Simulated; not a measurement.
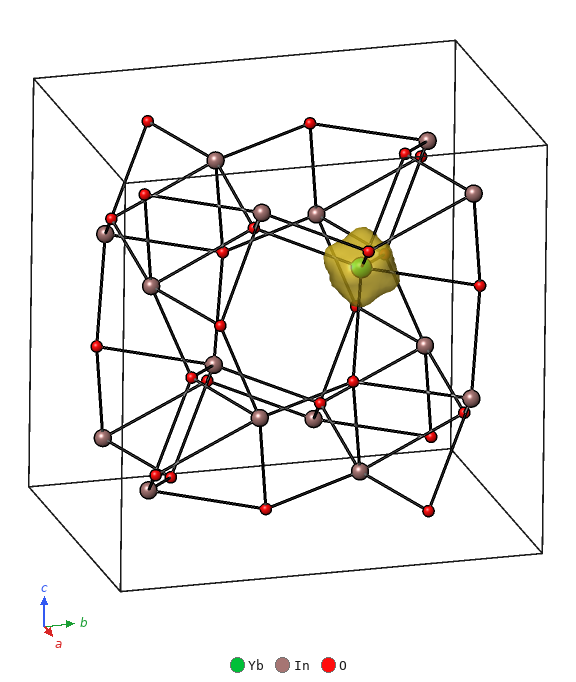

Figure 1: YbIn$_{15}$O$_{24}$ (cell with a defect). Isosurface of the spin density (up minus down) at +0.2 e/Å³ (yellow), seen slightly off an axis. Sticks mark near contacts.

Hubbard U of 6 eV on Yb f only; spin-polarised.

Theory: DFT PBE+U, scalar-relativistic, plane waves, PAW.

The density is the valence pseudo-density of a PAW calculation; it isn't the true density close to the nuclei.

### Describe the spin distribution.

The largest spin moments sit on Yb: +1.0 μB in one cell of 40 atoms: a single local moment. The cell of the calculation (40 atoms) carries 1.0 μB of net spin moment.

Time and hardware: the PBE+U relaxation behind this (40 atoms in its input) needed 96 s (wall time) on 8 threads of Arm Neoverse V1, with a peak memory of 2.5 GiB. The host was shared with other jobs. The program was a development build.
